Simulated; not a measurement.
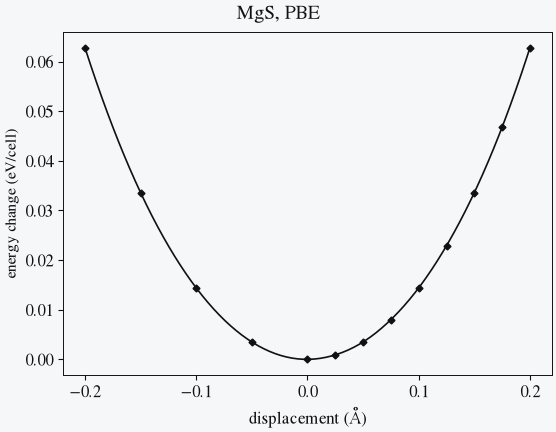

The picture above shows the energy change against displacement for MgS, space group Fm-3m (No. 225).

Starting cell:
```
CELL_PARAMETERS angstrom
0.00000 2.60165 2.60165
2.60165 0.00000 2.60165
2.60165 2.60165 0.00000
ATOMIC_POSITIONS crystal
Mg 0.00000 0.00000 0.00000
S 0.50000 0.50000 0.50000
```

How it was computed, with an electronic-structure code: all atoms of one element of a crystal moved along a line, all else fixed, by plane-wave density functional theory with PAW datasets, free energies less that of the undisturbed cell, pressure positive in compression; scalar-relativistic. Level: PBE, no spin polarisation.

wave cutoff 420 eV; k mesh 8×8×8; occupations Gaussian; smearing width 0.05 eV; k shift (0, 0, 0) (mesh steps); start as given; moved element S; direction (0, 0, −1) (Cartesian unit vector).

The points at displacement −0.15, −0.05, 0.1 and 0.2 follow from computed ones by symmetry.

From this curve and the settings, what does the calculation give for the force along the direction (sum over moved atoms), pressure and gap on the k mesh at the same points?

The force along the direction (sum over moved atoms) falls from 0.70 eV/Å at displacement −0.200 Å to −0.70 eV/Å at 0.200 Å, and changes sign near 0.000 Å. The pressure goes from 2.541 GPa at displacement −0.200 Å to 2.541 GPa at 0.200 Å, not monotonically, with a low of 1.163 GPa at 0.000 Å. The gap on the k mesh stays open and runs from 2.801 eV at displacement −0.200 Å to 2.801 eV at 0.200 Å, with its least value, 2.790 eV, at 0.000 Å.

```json
{"displacement (Å)": "-0.200", "force along the direction (sum over moved atoms) (eV/Å)": "0.70", "pressure (GPa)": "2.541", "gap on the k mesh (eV)": "2.801"}
{"displacement (Å)": "-0.150", "force along the direction (sum over moved atoms) (eV/Å)": "0.48", "pressure (GPa)": "1.927", "gap on the k mesh (eV)": "2.796"}
{"displacement (Å)": "-0.100", "force along the direction (sum over moved atoms) (eV/Å)": "0.30", "pressure (GPa)": "1.499", "gap on the k mesh (eV)": "2.793"}
{"displacement (Å)": "-0.050", "force along the direction (sum over moved atoms) (eV/Å)": "0.14", "pressure (GPa)": "1.247", "gap on the k mesh (eV)": "2.791"}
{"displacement (Å)": "0.000", "force along the direction (sum over moved atoms) (eV/Å)": "0.00", "pressure (GPa)": "1.163", "gap on the k mesh (eV)": "2.790"}
{"displacement (Å)": "0.025", "force along the direction (sum over moved atoms) (eV/Å)": "-0.07", "pressure (GPa)": "1.184", "gap on the k mesh (eV)": "2.790"}
{"displacement (Å)": "0.050", "force along the direction (sum over moved atoms) (eV/Å)": "-0.14", "pressure (GPa)": "1.247", "gap on the k mesh (eV)": "2.791"}
{"displacement (Å)": "0.075", "force along the direction (sum over moved atoms) (eV/Å)": "-0.22", "pressure (GPa)": "1.351", "gap on the k mesh (eV)": "2.792"}
{"displacement (Å)": "0.100", "force along the direction (sum over moved atoms) (eV/Å)": "-0.30", "pressure (GPa)": "1.499", "gap on the k mesh (eV)": "2.793"}
{"displacement (Å)": "0.125", "force along the direction (sum over moved atoms) (eV/Å)": "-0.38", "pressure (GPa)": "1.690", "gap on the k mesh (eV)": "2.794"}
{"displacement (Å)": "0.150", "force along the direction (sum over moved atoms) (eV/Å)": "-0.48", "pressure (GPa)": "1.927", "gap on the k mesh (eV)": "2.796"}
{"displacement (Å)": "0.175", "force along the direction (sum over moved atoms) (eV/Å)": "-0.58", "pressure (GPa)": "2.210", "gap on the k mesh (eV)": "2.798"}
{"displacement (Å)": "0.200", "force along the direction (sum over moved atoms) (eV/Å)": "-0.70", "pressure (GPa)": "2.541", "gap on the k mesh (eV)": "2.801"}
```

Caveats: reference crystal is not relaxed.

Run times: 9 of the runs behind this (PBE single point; inputs of 2 atoms) took 1 to 2.1 s of wall time each (median 1.5 s), on one thread of Arm Neoverse V2 or virtual AMD Turin (Zen 5). Launch command: `dft run input.yaml --threads 1 --pin off --max-ram 2560MiB --backend cpu --events-out ev --progress --plain --runs-dir out`. The hosts were shared with other jobs. The program was a development build.
